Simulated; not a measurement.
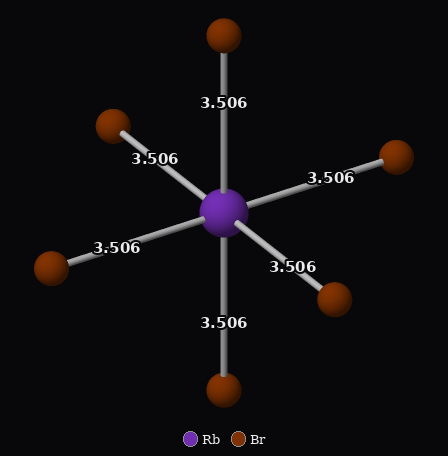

The surroundings of site Rb1 (at 0.000, 0.000, 0.000) in RbBr (Fm-3m, No. 225), with bond lengths in Å.

Origin of the cell: coordinates from a relaxation with the program, DFT, PBE, all-electron LAPW, scalar-relativistic.

```yaml
crystal:
  lattice:
    - [7.01233, 0.00000, 0.00000]
    - [0.00000, 7.01233, 0.00000]
    - [0.00000, 0.00000, 7.01233]
  atoms:
    - { symbol: Rb, position: [0.00000, 0.00000, 0.00000] }
    - { symbol: Br, position: [0.50000, 0.00000, 0.00000] }
    - { symbol: Rb, position: [0.00000, 0.50000, 0.50000] }
    - { symbol: Br, position: [0.50000, 0.50000, 0.50000] }
    - { symbol: Rb, position: [0.50000, 0.00000, 0.50000] }
    - { symbol: Br, position: [0.00000, 0.00000, 0.50000] }
    - { symbol: Rb, position: [0.50000, 0.50000, 0.00000] }
    - { symbol: Br, position: [0.00000, 0.50000, 0.00000] }
```

Bond valence s = exp((R0 − d)/b), R0 fitted to published crystal structures with b = 0.37 Å; R0 in Å: Rb+–Br 2.796.

Calculate the bond-valence sum of Rb1 from the bonds drawn.

Answer. 6 × 0.147 = 0.88 v.u., against a formal valence of 1: underbonded (bonds long for this ion) by 0.12.

And over the whole structure?

Answer.
```
site              x, y, z  formal valence  bond-valence sum  difference
 Rb1  0.000, 0.000, 0.000              +1              0.88       -0.12
 Br1  0.500, 0.000, 0.000              −1              0.88       -0.12
```

These sums include all anions within 5 Å. The global instability index (root mean square of the differences over all atoms) is 0.12 v.u.: moderate strain, common in real structures. Cells relaxed with PBE tend to have slightly long bonds, which would lower such sums; a cell held at other lengths needn't follow.

The run behind this (2 atoms in its input) took 5.1 s of wall time on one thread of Intel Xeon 6975P-C (Granite Rapids), with a peak memory of 0.28 GiB. Command: `dft run input.yaml --threads 1 --pin off --max-ram 2048MiB --backend cpu --events-out ev --progress --plain --runs-dir out`. The host was shared, and the program was a development build.
